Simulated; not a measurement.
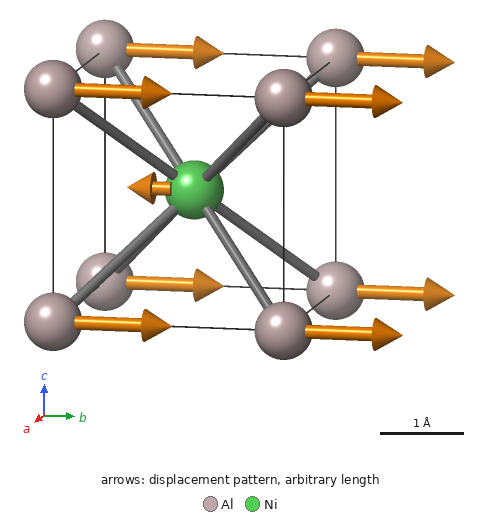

The lowest optical mode of solid AlNi, space group Pm-3m (No. 221), at the zone centre. The orange arrows give the relative displacements of the atoms. The picture is a ball-and-stick view of the cell of the calculation, seen slightly off an axis.

Level of theory: DFT PBEsol, scalar-relativistic, plane waves, PAW. (plane-wave cutoff 420 eV; k-point mesh 16 × 16 × 16; occupations fermi dirac; smearing width 0.15 eV; no spin polarisation)

The frequencies depend somewhat on the k-mesh and the smearing.

Question: Is this crystal at a minimum with respect to the drawn distortion?

Answer: Yes: this softest mode has a real frequency, and so have all others here. That speaks for this wave vector alone: the rest of the zone isn't judged here. This is the T₁u mode (triply degenerate; one member of the set is drawn) at 302 cm⁻¹, the only optical level, infrared-active by symmetry. The Al sublattice moves against the Ni sublattice, along b; the kinetic energy is shared as Al 69 %, Ni 31 %. In this calculation the crystal has no gap, so free carriers would screen its infrared response.

Time and hardware: the PBEsol phonon run behind this took 24 min (wall time) on 2 threads of AMD EPYC 7R43 (Zen 3), with a peak memory of 3.7 GiB. Launch command: `dft run input.yaml --threads 2 --pin off --max-ram 6144MiB --backend cpu --events-out ev --progress --plain --runs-dir out`. The host was shared, so the time is rough. The program was a development build.
